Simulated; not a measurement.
System: Rh, space group Fm-3m (No. 225).

Structure:
```cif
data_structure
_symmetry_space_group_name_H-M 'P 1'
_symmetry_Int_Tables_number 1
_cell_length_a 2.7082
_cell_length_b 2.7082
_cell_length_c 2.7082
_cell_angle_alpha 60.000
_cell_angle_beta 60.000
_cell_angle_gamma 60.000
_cell_volume 14.05
loop_
_atom_site_label
_atom_site_type_symbol
_atom_site_fract_x
_atom_site_fract_y
_atom_site_fract_z
_atom_site_occupancy
Rh1 Rh 0.00000 0.00000 0.00000 1
```

One of the inputs:
```
crystal:
  lattice:
    - [0.0, 1.9339505492, 1.9339505492]
    - [1.9339505492, 0.0, 1.9339505492]
    - [1.9339505492, 1.9339505492, 0.0]
  atoms:
    - { symbol: Rh, position: [0.0, 0.0, 0.0] }
basis:
  ecutwfc: 420
kpoints:
  mp_grid: { grid: [18, 18, 18] }
hamiltonian:
  xc: pbe
scf:
  occupations: { method: gaussian, width: 0.1 }
output:
  forces: true
  stress: true
  eigenvalues: true
```

Command:
```bash
dft run input.yaml --threads 1 --pin off --max-ram 2560MiB --backend cpu --events-out ev --progress --plain --runs-dir out
```

How it was computed, with an electronic-structure code: third-order Birch-Murnaghan fit to density functional energies at scaled volumes of the given relaxed cell, shape and atoms relaxed at each volume (as far as symmetry leaves them free); energies count from the fitted minimum; plane waves with PAW datasets, Γ-centred k mesh. Level: PBE, no spin polarisation.

| setting | value |
| --- | --- |
| wave cutoff | 420 eV |
| k mesh | 18×18×18 |
| occupations | Gaussian |
| smearing width | 0.1 eV |

Describe the result: the energy above the minimum and pressure against volume. The volume takes the values 13.203, 13.624, 14.045, 14.467, 14.888 Å³/atom.

A third-order Birch–Murnaghan fit gives V0 = 14.04 Å³/atom, B0 = 258 GPa and B′ = 5.2. The energy above the minimum is 45.7 meV/atom at volume 13.203 Å³/atom and 36.4 meV/atom at 14.888 Å³/atom; the lowest computed point is at volume 14.045 Å³/atom (0.0 meV/atom). The pressure falls from 18.67 GPa at volume 13.203 Å³/atom to −12.89 GPa at 14.888 Å³/atom, and changes sign near 14.04 Å³/atom. The solid is metallic at every point.

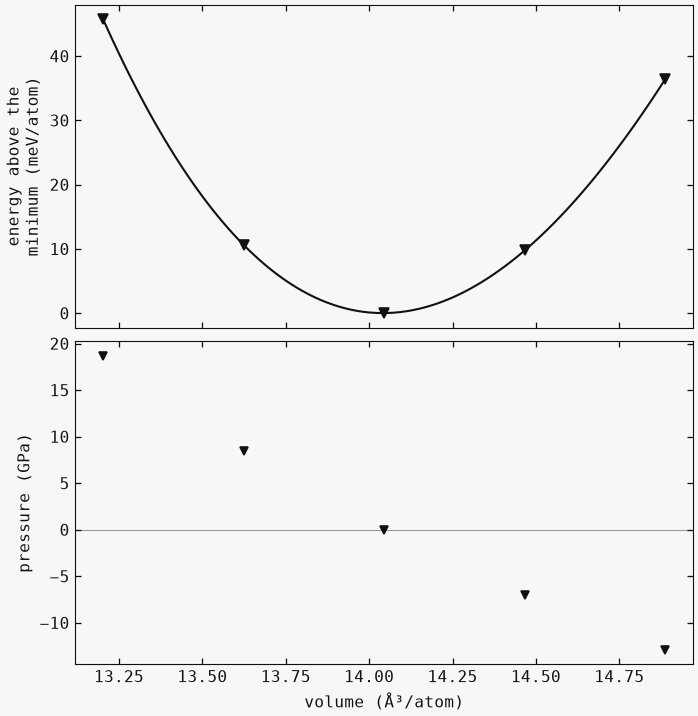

Run times: 4 of the runs behind this (PBE single point) needed 2.4 to 4.2 s of wall time each, on one thread of Intel Xeon Platinum 8259CL (Skylake/Cascade Lake). The hosts were shared with other jobs. The program was a development build.
